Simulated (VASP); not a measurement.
# SnO: single-point calculation at one volume of an equation of state (part 2 of 2)

The same run, continued: SnO (P4/nmm, 4 atoms in the cell); Kohn-Sham DFT of a periodic cell, r2SCAN, VASP PAW PBE potentials, recommended, no spin polarisation (VASP 6.6.1); cutoff 520 eV, 6×6×6 k-mesh, Gaussian smearing of 0.02 eV. The structure derives from a Materials Project entry.

Geometry of the input (Å; fractional positions):
```
3.8137  0.0000  0.0000
0.0000  3.8137  0.0000
0.0000  0.0000  4.8869
Sn 0.5000  0.0000  0.7646
Sn 0.0000  0.5000  0.2354
O  0.0000  0.0000  0.0000
O  0.5000  0.5000  0.0000
```

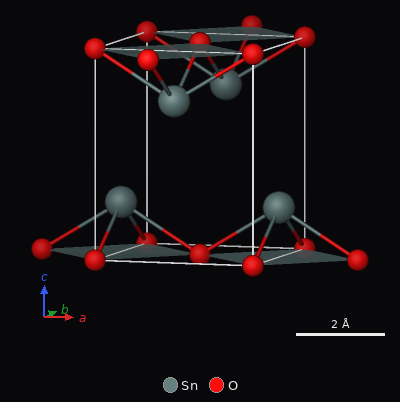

Fig. 1: The input geometry (polyhedral view of the cell of the calculation, seen slightly off an axis; polyhedra are completed across the faces of the cell).

Parts of OUTCAR, continued:
```
   k-points           NKPTS =     40   k-points in BZ     NKDIM =     40   number of bands    NBANDS=     24
   number of dos      NEDOS =    301   number of ions     NIONS =      4
   total plane-waves  NPLWV =  28224
   dimension x,y,z NGX =    28 NGY =   28 NGZ =   36
   dimension x,y,z NGXF=    56 NGYF=   56 NGZF=   72
   ions per type =               2   2
   NGX,Y,Z   is equivalent  to a cutoff of  12.21, 12.21, 12.25 a.u.
   NGXF,Y,Z  is equivalent  to a cutoff of  24.41, 24.41, 24.49 a.u.
 SYSTEM =  SnO
   PREC   = accura    normal or accurate (medium, high low for compatibility)
   ISTART =      0    job   : 0-new  1-cont  2-samecut
   ICHARG =      2    charge: 1-file 2-atom 10-const
   ISPIN  =      1    spin polarized calculation?
   LNONCOLLINEAR =      F non collinear calculations
   LSORBIT =      F    spin-orbit coupling
   LASPH  =      T    aspherical Exc in radial PAW
   ENCUT  =  520.0 eV  38.22 Ry    6.18 a.u.   7.09  7.09  9.09*2*pi/ulx,y,z
   NELM   =     80;   NELMIN=  2; NELMDL= -5     # of ELM steps
   EDIFF  = 0.1E-06   stopping-criterion for ELM
   LREAL  =      F    real-space projection
   EDIFFG = 0.1E-05   stopping-criterion for IOM
   NSW    =      0    number of steps for IOM
   IBRION =     -1    ionic relax: 0-MD 1-quasi-New 2-CG
   NFREE  =      0    steps in history (QN), initial steepest desc. (CG)
   ISIF   =      2    stress and relaxation
   ISYM   =      2    0-nonsym 1-usesym 2-fastsym
   POTIM  = 0.5000    time-step for ionic-motion
   TEBEG  =    0.0;   TEEND  =   0.0 temperature during run
   PSTRESS=    0.0 pullay stress
   NELECT =      40.0000    total number of electrons
   NUPDOWN=      -1.0000    fix difference up-down
   EMIN   =  10.00;   EMAX   =-10.00  energy-range for DOS
   EFERMI =   0.00;   METHOD = LEGACY
   ISMEAR =     0;   SIGMA  =   0.02  broadening in eV -4-tet -1-fermi 0-gaus
   EFERMI_NEDOS =   21; number of points for ismear=-14 and -15
   IALGO  =     38    algorithm
   IMIX   =      4    mixing-type and parameters
     AMIX     =   0.40;   BMIX     =  1.00
     AMIX_MAG =   1.60;   BMIX_MAG =  1.00
  volume/ion in A,a.u.               =      17.77       119.91
  Fermi-wavevector in a.u.,A,eV,Ry     =   1.351614  2.554180 24.855939  1.826860
  Thomas-Fermi vector in A             =   2.479021
   LORBIT       =      0    0 simple, 1 ext, 2 COOP (PROOUT), +10 PAW based schemes
   METAGGA = R2SCAN    functional components
   LHFCALC =     F    Hartree Fock is set to
   AEXX    =    0.0000 exact exchange contribution
   IVDW    =     0    specifies the selected vdW correction
   LEPSILON=     F    determine dielectric tensor
   LRPA    =     F    only Hartree local field effects (RPA)
 non-spin polarized calculation
 Gauss-broadening in eV      SIGMA  =   0.02
  energy-cutoff  :      520.00
  volume of cell :       71.08
 maximum number of plane-waves:      1936
   NGX = 15   NGY = 15   NGZ = 19

 number of electron      39.9999978 magnetization

 Free energy of the ion-electron system (eV)
  ---------------------------------------------------
  ext. energy  EPLUGINS =         0.00000000
  ---------------------------------------------------
  free energy    TOTEN  =       -66.90413457 eV

  energy without entropy =      -66.90413457  energy(sigma->0) =      -66.90413457

 E-fermi :   7.0673     XC(G=0): -10.8469     alpha+bet :-12.2771

 val. band max:        6.9735039045   @ k =   0.0000   0.0000   0.0000
 cond. band min:       7.2599506774   @ k =   0.5000   0.5000   0.0000
 fundamental gap:      0.2864467729
 Fermi energy:         7.0672537461

 k-point     1 :       0.0000    0.0000    0.0000
  band No.  band energies     occupation
      1     -15.9452      2.00000
      2     -15.3975      2.00000
      3     -15.3841      2.00000
      4     -15.3841      2.00000
      5     -15.3387      2.00000
      6     -15.3154      2.00000
      7     -15.2942      2.00000
      8     -15.2848      2.00000
      9     -15.2579      2.00000
     10     -15.2579      2.00000
     11     -14.5109      2.00000
     12     -11.8360      2.00000
     13      -0.9819      2.00000
     14       0.0734      2.00000
     15       0.3197      2.00000
     16       0.3197      2.00000
     17       3.1359      2.00000
     18       3.4361      2.00000
     19       3.4361      2.00000
     20       6.9735      2.00000
     21       9.3457      0.00000
     22      11.4923      0.00000
     23      11.9033      0.00000
     24      11.9033      0.00000

 k-point     2 :       0.1667    0.0000    0.0000
  band No.  band energies     occupation
      1     -15.9296      2.00000
      2     -15.4575      2.00000
      3     -15.3795      2.00000
      4     -15.3777      2.00000
      5     -15.3737      2.00000
      6     -15.3412      2.00000
      7     -15.3057      2.00000
      8     -15.2899      2.00000
      9     -15.2636      2.00000
     10     -15.2451      2.00000
     11     -14.2383      2.00000
     12     -11.9717      2.00000
     13      -1.0830      2.00000
     14       0.1009      2.00000
     15       0.4744      2.00000
     16       0.5021      2.00000
     17       2.7712      2.00000
     18       3.1916      2.00000
     19       3.2313      2.00000
     20       6.8303      2.00000
     21      10.1038      0.00000
     22      10.4254      0.00000
     23      12.0866      0.00000
     24      12.0947      0.00000

 k-point     3 :       0.3333    0.0000    0.0000
  band No.  band energies     occupation
      1     -15.8854      2.00000
      2     -15.6606      2.00000
      3     -15.3656      2.00000
      4     -15.3628      2.00000
      5     -15.3539      2.00000
      6     -15.3462      2.00000
      7     -15.2985      2.00000
      8     -15.2808      2.00000
      9     -15.2788      2.00000
     10     -15.2452      2.00000
     11     -13.6600      2.00000
     12     -12.3744      2.00000
     13      -1.1303      2.00000
     14      -0.1831      2.00000
     15       0.9334      2.00000
     16       1.0150      2.00000
     17       2.2952      2.00000
     18       2.5572      2.00000
     19       3.1071      2.00000
     20       5.6612      2.00000
     21      10.0164      0.00000
     22      10.8905      0.00000
     23      12.2135      0.00000
     24      12.5883      0.00000

 k-point     4 :       0.5000    0.0000    0.0000
  band No.  band energies     occupation
      1     -15.8035      2.00000
      2     -15.8035      2.00000
      3     -15.3517      2.00000
      4     -15.3517      2.00000
      5     -15.3513      2.00000
      6     -15.3513      2.00000
      7     -15.2952      2.00000
      8     -15.2952      2.00000
      9     -15.2555      2.00000
     10     -15.2555      2.00000
     11     -12.9846      2.00000
     12     -12.9846      2.00000
     13      -0.7939      2.00000
     14      -0.7939      2.00000
     15       1.6172      2.00000
     16       1.6172      2.00000
     17       1.7565      2.00000
     18       1.7565      2.00000
     19       4.0753      2.00000
     20       4.0753      2.00000
     21      10.4003      0.00000
     22      10.4003      0.00000
     23      13.2034      0.00000
     24      13.2482      0.00000

 k-point     5 :       0.1667    0.1667    0.0000
  band No.  band energies     occupation
      1     -15.9176      2.00000
      2     -15.5408      2.00000
      3     -15.3893      2.00000
      4     -15.3819      2.00000
      5     -15.3566      2.00000
      6     -15.3402      2.00000
      7     -15.3020      2.00000
      8     -15.2885      2.00000
      9     -15.2535      2.00000
     10     -15.2451      2.00000
     11     -14.0278      2.00000
     12     -12.0769      2.00000
     13      -1.3096      2.00000
     14      -0.0262      2.00000
     15       0.3682      2.00000
     16       1.0861      2.00000
     17       2.5600      2.00000
     18       2.5955      2.00000
     19       3.6714      2.00000
     20       6.6905      2.00000
     21      10.1334      0.00000
     22      10.6189      0.00000
     23      11.1543      0.00000
     24      11.6699      0.00000

 [... the levels of 18 k-points are left out ...]

 k-point    24 :       0.5000    0.0000    0.3333
  band No.  band energies     occupation
      1     -15.8146      2.00000
      2     -15.8146      2.00000
      3     -15.3752      2.00000
      4     -15.3752      2.00000
      5     -15.3465      2.00000
      6     -15.3465      2.00000
      7     -15.2715      2.00000
      8     -15.2715      2.00000
      9     -15.2511      2.00000
     10     -15.2511      2.00000
     11     -12.9675      2.00000
     12     -12.9675      2.00000
     13      -0.8967      2.00000
     14      -0.8967      2.00000
     15       1.2685      2.00000
     16       1.2685      2.00000
     17       1.7813      2.00000
     18       1.7813      2.00000
     19       4.7919      2.00000
     20       4.7919      2.00000
     21       9.8898      0.00000
     22       9.8898      0.00000
     23      12.8132      0.00000
     24      12.8132      0.00000

 [... further k-points ...]

------------------------ aborting loop because EDIFF is reached ----------------------------------------

  FORCE on cell =-STRESS in cart. coord.  units (eV):
  Direction    XX          YY          ZZ          XY          YZ          ZX
  --------------------------------------------------------------------------------------
  -------------------------------------------------------------------------------------
  Total        0.0368944      0.0368944      0.0956265      0.0000000      0.0000000      0.0000000
  in kB        0.8316582      0.8316582      2.1555715      0.0000000      0.0000000      0.0000000
  external PRESSURE =       1.2729626 kB  Pullay stress =       0.0000000 kB

 VOLUME and BASIS-vectors are now :
 -----------------------------------------------------------------------------
  energy-cutoff  :      520.00
  volume of cell :       71.08
      direct lattice vectors                 reciprocal lattice vectors
     3.813695220  0.000000000  0.000000000     0.262212878  0.000000000  0.000000000
     0.000000000  3.813695220  0.000000000     0.000000000  0.262212878  0.000000000
     0.000000000  0.000000000  4.886913300     0.000000000  0.000000000  0.204628144

 POSITION                                       TOTAL-FORCE (eV/Angst)
 -----------------------------------------------------------------------------------
      1.90685      0.00000      3.73666         0.000000      0.000000     -0.012569
      0.00000      1.90685      1.15025         0.000000     -0.000000      0.012569
      0.00000      0.00000      0.00000         0.000000     -0.000000      0.000000
      1.90685      1.90685      0.00000         0.000000      0.000000      0.000000
 -----------------------------------------------------------------------------------
    total drift:                                0.000000      0.000000      0.000000

  FREE ENERGIE OF THE ION-ELECTRON SYSTEM (eV)
  ---------------------------------------------------
  free  energy   TOTEN  =       -66.9041345679 eV

  energy  without entropy=      -66.9041345679  energy(sigma->0) =      -66.90413457
```

CONTCAR:
```
SnO
   1.00000000000000
     3.8136952200000001    0.0000000000000000    0.0000000000000000
     0.0000000000000000    3.8136952200000001    0.0000000000000000
     0.0000000000000000    0.0000000000000000    4.8869132999999998
  Sn              O
     2     2
Direct
     0.5000000000000000    0.0000000000000000    0.7646261399999972
     0.0000000000000000    0.5000000000000000    0.2353738600000028
     0.0000000000000000    0.0000000000000000    0.0000000000000000
     0.5000000000000000    0.5000000000000000    0.0000000000000000

  0.00000000E+00  0.00000000E+00  0.00000000E+00
  0.00000000E+00  0.00000000E+00  0.00000000E+00
  0.00000000E+00  0.00000000E+00  0.00000000E+00
  0.00000000E+00  0.00000000E+00  0.00000000E+00
```

The command was `mpirun -np 2 vasp_std > vasp.out`.
